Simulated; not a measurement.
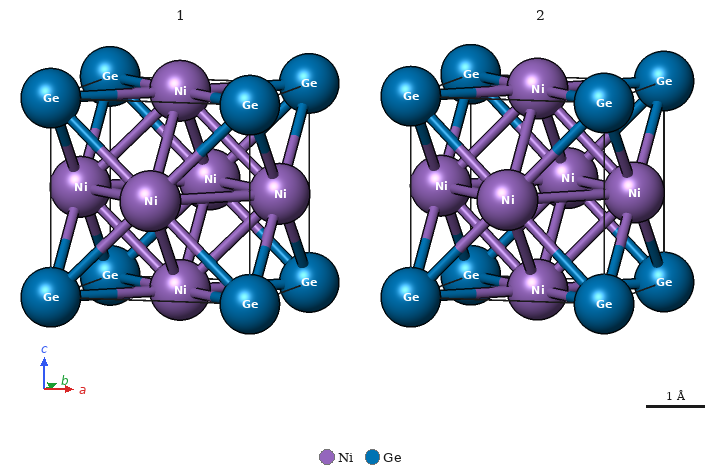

Two geometries of crystalline Ni$_{3}$Ge (set up in Pm-3m): one is the relaxed structure, the other was perturbed away from it. A ball-and-stick model of the cell of the calculation, seen slightly off an axis.

All numbers below come from DFT r2SCAN, scalar-relativistic, plane waves, PAW. Set-up: plane-wave cutoff 500 eV; k-point mesh 14 × 14 × 14; occupations gaussian; smearing width 0.1 eV; no spin polarisation.

Question: Which is the distorted one, and what does the distortion cost?

Answer: Structure 1 is the perturbed one. Uniaxial strain along a, +3.0 %, is applied. The b and c axes and the atoms are relaxed. It costs 5.9 meV per atom. The pressure goes from 0.0 to −2.0 GPa. The principal stresses (compression positive) are −6.0 GPa along a and none across it. It is metallic before and after. The drawn cell changes as follows: a 3.533 → 3.639 Å (+3.0 %), b = c 3.533 → 3.499 Å (−1.0 %); the volume changes by +1.0 %. The atoms keep their places relative to the cell (all moves are under 0.005 Å). Among the bonded contacts that change: Ge–Ni 2.498 → 2.474 to 2.524 Å, Ni–Ni 2.498 → 2.474 to 2.524 Å. The space group (tolerance 0.01 Å) goes from Pm-3m (No. 221) to P4/mmm (No. 123).

Wall time of the runs with 4 atoms in the input, where recorded: r2SCAN single point, 13 s on one thread of Intel Xeon 6975P-C (Granite Rapids); r2SCAN cell relaxation, 5.2 min on one thread of Arm Neoverse V2. Each time covers all that its run computed. The hosts were shared, and the program was a development build.
